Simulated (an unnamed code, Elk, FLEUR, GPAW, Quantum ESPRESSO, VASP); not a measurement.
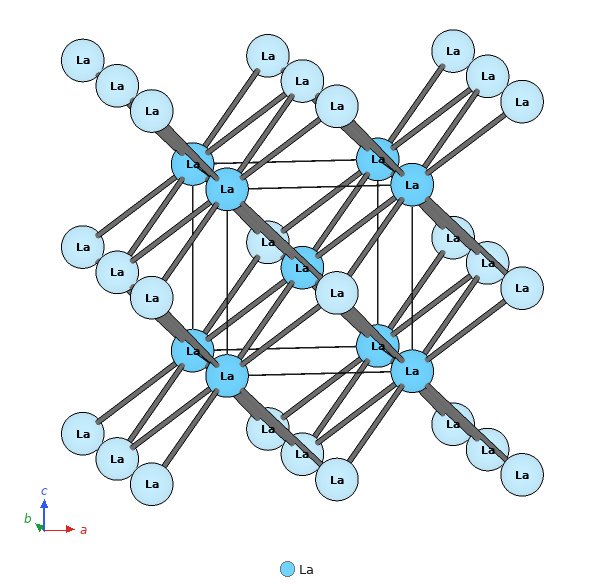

La, body-centred cubic (W type), space group Im-3m (No. 229), a = 4.248 Å, b = 4.248 Å, c = 4.248 Å, α = 90.00°, β = 90.00°, γ = 90.00° (38.32 Å³/atom). The image is a ball-and-stick drawing of a crystal, viewed slightly off an axis. The frame is the conventional unit cell; atoms at its boundary are shown with their periodic copies. Bonds that leave the box are completed with the atoms at their other ends, in fainter colours. The cell is a structure listed in the Materials Project. This isn't the form of La at room conditions, which is double hcp.

The cell was scaled uniformly, at fixed shape and fractional positions, in seven programs or potential sets. Alike in all runs: functional PBE; k mesh 9 × 9 × 9 on the run's cell of 1 atom; occupations fermi-dirac, width 0.05 eV; no spin polarisation; no spin-orbit coupling.

Energies from Elk (all-electron):

| volume (Å³/atom) | E − E(lowest point) (meV/atom) |
| --- | --- |
| 36.020 | 5.14 |
| 36.787 | 1.20 |
| 37.553 | 0.00 |
| 38.320 | 1.31 |
| 39.086 | 4.94 |
| 39.852 | 10.70 |
| 40.619 | 18.41 |

> Fit a third-order Birch-Murnaghan equation of state to these points.

V0 = 37.53 Å³/atom (a0 = 4.218 Å), B0 = 25.8 GPa and B0′ = 3.1. V0 lies 2.1 % below the volume of the cell as given.

The same fit in all programs:

| program | V0 (Å³/atom) | a0 (Å) | B0 (GPa) | B0′ |
| --- | --- | --- | --- | --- |
| Elk (all-electron) | 37.53 | 4.218 | 25.8 | 3.1 |
| VASP (PBE potentials, release 64 La) | 37.60 | 4.221 | 25.8 | 3.0 |
| Quantum ESPRESSO (SSSP 1.3 efficiency) | 37.64 | 4.223 | 25.9 | 3.1 |
| unnamed-code LAPW (all-electron) | 37.53 | 4.218 | 25.8 | 3.1 |
| GPAW (PAW data 1.2.1) | ? | ? | ? | ? |
| FLEUR (all-electron) | 37.54 | 4.219 | 25.8 | 3.0 |
| unnamed code (unnamed-code PAW soft_1) | 37.49 | 4.217 | 25.8 | 3.1 |

> What does GPAW (PAW data 1.2.1) give?

V0 = 37.63 Å³/atom, a0 = 4.222 Å, B0 = 26.0 GPa and B0′ = 3.2. The other rows span 37.49 to 37.64 Å³/atom and 25.8 to 25.9 GPa.

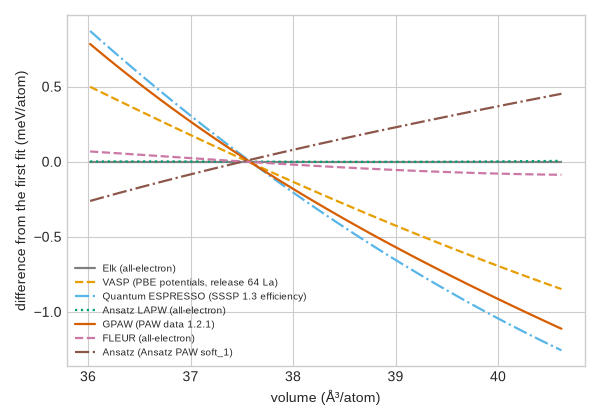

Each fitted curve, counted from its own minimum, less that of Elk (all-electron). With one functional throughout, the spread comes from potentials, basis sets and numerical settings; B0′ is uncertain by a few tenths over so narrow a range.

Notes on single rows: GPAW (PAW data 1.2.1): one-centre terms of the f shell are cut off.

Wall-clock times, where recorded: PBE equation of state in the unnamed code (2 runs), 6.2 to 14 s each on 1 to 2 threads. Each time covers all that its run computed. The hosts were shared with other jobs. The unnamed code was a development build. The version of Quantum ESPRESSO was 7.5.
